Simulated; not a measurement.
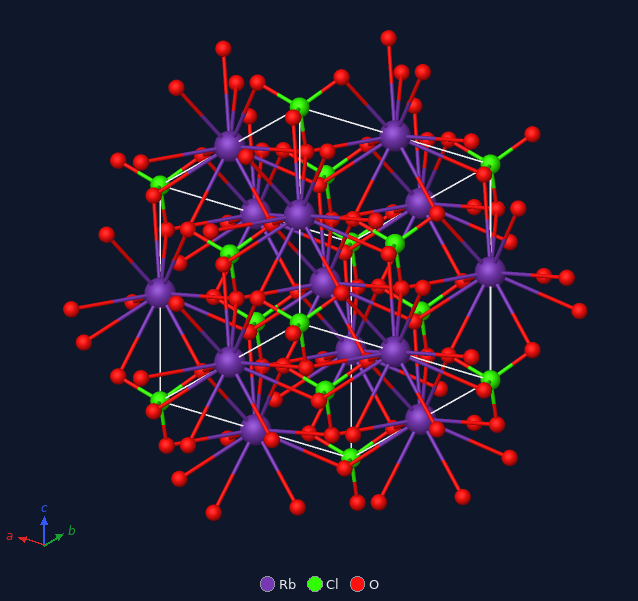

Ball-and-stick representation of a periodic structure, projected from a general direction. The conventional unit cell is drawn as a box. Some atoms of the next cells are drawn as well.

Caption:

Formula: RbClO$_{4}$. The symmetry is that of F-43m (No. 216), on a face-centred cubic lattice. It has 24 atoms to the cell (4 Rb, 4 Cl, 16 O). With all contacts inside bonding distance counted, the coordination numbers are Rb 12, Cl 4 and O 4.

The cell started as a structure as deposited in the Crystallography Open Database. Earlier steps of the study may have refined or changed the cell and positions. It went into a calculation with the program.

At this level of theory the cell isn't at rest (stretched, at -15 GPa and force components up to 3.1 eV/Å), so its distances can differ from those at equilibrium, the more so the softer the solid.

The run behind this (6 atoms in its input) took 26 s of wall time on 2 threads of Intel Xeon 6975P-C (Granite Rapids), with a peak memory of 0.71 GiB. The host was shared with other jobs. The program was a development build.
